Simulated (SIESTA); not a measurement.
## A series of single points on Si

System: Si (Fd-3m, 2 atoms in the cell).
Method: Kohn-Sham DFT of a periodic cell, LDA, PseudoDojo 0.4 standard, converted to PSML, no spin polarisation (SIESTA 5.4.2).

The 7 runs differ only in the geometry, by an even scaling of the cell at fixed fractional positions. The structure derives from a Materials Project entry.

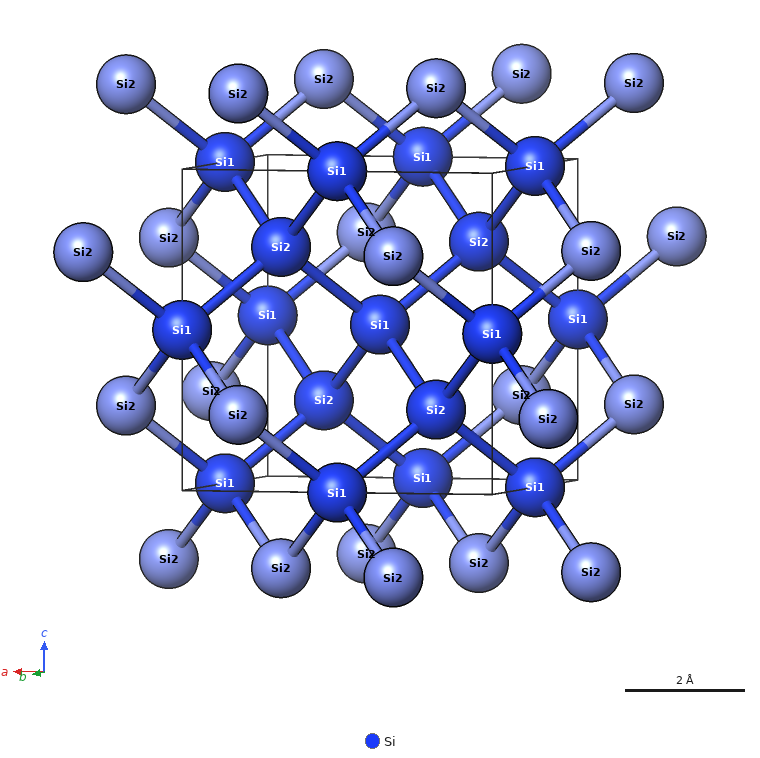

Figure 1. The structure of run 4 (ball-and-stick view of the cell 4 times as large as that of the calculation, set on its symmetry axes, seen at an oblique angle; neighbours outside the cell are drawn fainter; atoms are numbered from 1 in the order of the input). An atom can appear more than once, as a periodic image.

### Input of run 4
```
SystemName                      Si
SystemLabel                     Si
NumberOfSpecies                 1
NumberOfAtoms                   2
%block ChemicalSpeciesLabel
  1  14 Si
%endblock ChemicalSpeciesLabel

LatticeConstant                 1.0 Ang
%block LatticeVectors
     0.0000000000     2.7218511865     2.7218511865
     2.7218511865     0.0000000000     2.7218511865
     2.7218511865     2.7218511865     0.0000000000
%endblock LatticeVectors
AtomicCoordinatesFormat         Fractional
%block AtomicCoordinatesAndAtomicSpecies
     0.5000000000     0.5000000000     0.5000000000  1  Si
     0.7500000000     0.7500000000     0.7500000000  1  Si
%endblock AtomicCoordinatesAndAtomicSpecies

%block kgrid.MonkhorstPack
    8   0   0  0.0
    0   8   0  0.0
    0   0   8  0.0
%endblock kgrid.MonkhorstPack
XC.Functional                   LDA
XC.Authors                      PW92
PAO.BasisSize                   DZP
PAO.EnergyShift                 0.003 Ry
Mesh.Cutoff                     500 Ry
OccupationFunction              FD
ElectronicTemperature           0.05 eV
MaxSCFIterations                120
SCF.MustConverge                false
SCF.Mixer.Method                Pulay
SCF.Mixer.Weight                0.25
SCF.Mixer.History               8
SCF.DM.Tolerance                5.0e-05
SCF.H.Tolerance                 1.0e-03 eV
WriteForces                     true
Charge.Mulliken                 end
BandLinesScale                  ReciprocalLatticeVectors
%block BandLines
    1    0.000000   0.000000   0.000000  \Gamma
   12    0.500000   0.000000   0.500000  X
    6    0.500000   0.250000   0.750000  W
    4    0.375000   0.375000   0.750000  K
   13    0.000000   0.000000   0.000000  \Gamma
   11    0.500000   0.500000   0.500000  L
    8    0.625000   0.250000   0.625000  U
    4    0.500000   0.250000   0.750000  W
    9    0.500000   0.500000   0.500000  L
    8    0.375000   0.375000   0.750000  K
    1    0.625000   0.250000   0.625000  U
    4    0.500000   0.000000   0.500000  X
%endblock BandLines
```

Command:
```bash
siesta Si.fdf > Si.out 2>&1
```

Lattice vectors (Å) and fractional positions of run 4:
```
   0.000000    2.721851    2.721851
   2.721851    0.000000    2.721851
   2.721851    2.721851    0.000000
Si  0.500000  0.500000  0.500000
Si  0.750000  0.750000  0.750000
```

Run 2 has the same physical settings and fractional positions; its lattice vectors (Å) are:
```
   0.000000    2.685065    2.685065
   2.685065    0.000000    2.685065
   2.685065    2.685065    0.000000
```

### Results, with one run withheld

| run | volume per atom (Å³) | free energy per atom, from the lowest run given (meV) | pressure (GPa) | gap on the mesh (eV) |
| --- | --- | --- | --- | --- |
| 1 | 18.955 | 14.38 | 5.13 | 0.44 |
| 2 | 19.358 | ? | ? | ? |
| 3 | 19.761 | 0.00 | 0.75 | 0.50 |
| 4 | 20.165 | 0.52 | −1.12 | 0.53 |
| 5 | 20.568 | 5.49 | −2.80 | 0.56 |
| 6 | 20.971 | 14.51 | −4.32 | 0.58 |
| 7 | 21.375 | 27.15 | −5.69 | 0.61 |

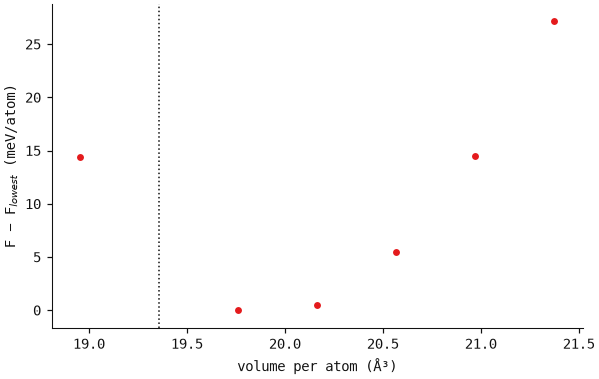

Figure 2. Free energy per atom of the runs given; the dotted line marks run 2.

Fit the runs given and predict run 2.

A cubic polynomial in V^(−2/3) (the Birch–Murnaghan form), fitted to the 6 runs given, misses them by at most 0.01 meV per atom. With x = V^(−2/3) − 0.13450 Å⁻², it reads F = 1.4344 − 2248.3 x + 7.0254e+05 x² + 4.6691e+05 x³ (meV per atom). At run 2 it gives 4.44 meV per atom, and the run itself gives 4.43. The slope of the fit gives a pressure −dF/dV of 2.82 GPa there, and the run prints 2.83 GPa. The fit has its minimum at 19.917 Å³ per atom, where V d²F/dV² gives 93.3 GPa: the bulk modulus at this level, since symmetry fixes the shape and the positions. The gap on the mesh goes, without turning, from 0.44 eV in run 1 to 0.61 eV in run 7; run 2 has 0.47 eV. These are gaps of this functional on this mesh, which can miss the band edges; they aren't the measured gap.

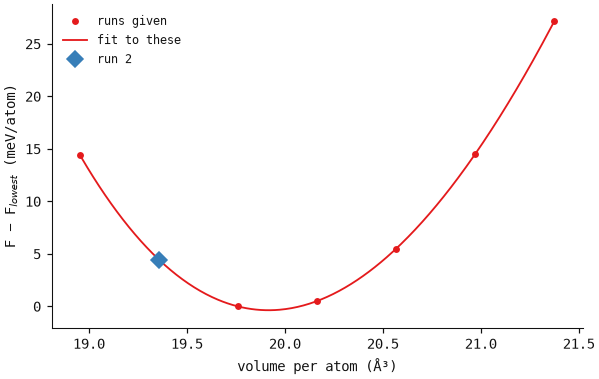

Figure 3. The fit and the withheld run.

### Some lines of the output (run 2)
```
[...]
outcell: Cell volume (Ang**3)        :     38.7163
stepf: Fermi-Dirac step function
siesta: Etot    =      -231.701841
siesta: FreeEng =      -231.701849
        iscf     Eharris(eV)        E_KS(eV)     FreeEng(eV)     dDmax    Ef(eV) dHmax(eV)
siesta: E_KS(eV) =             -231.7317
siesta: E_KS - E_eggbox =      -231.7317
siesta: Etot    =      -231.731698
siesta: FreeEng =      -231.731793
siesta:         Fermi =      -5.409515
siesta: Cell volume =         38.716346 Ang**3
    Orbital volume contribution        =           2.275799 eV
```

Notes: Points of doubt noted for this run: mulliken charges of long orbitals. With a small basis of atomic orbitals these values can differ much from converged plane-wave results.

Wall time of the runs with 2 atoms in the input: LDA band structure, 23 s; LDA single point (6 runs), 21 to 25 s each. They ran on one thread of Intel Xeon Platinum 8488C (Sapphire Rapids). Launch command of the longest: `siesta < Si.fdf > Si.out 2>&1`. This isn't a like-for-like benchmark. The hosts were shared, so the times are rough.
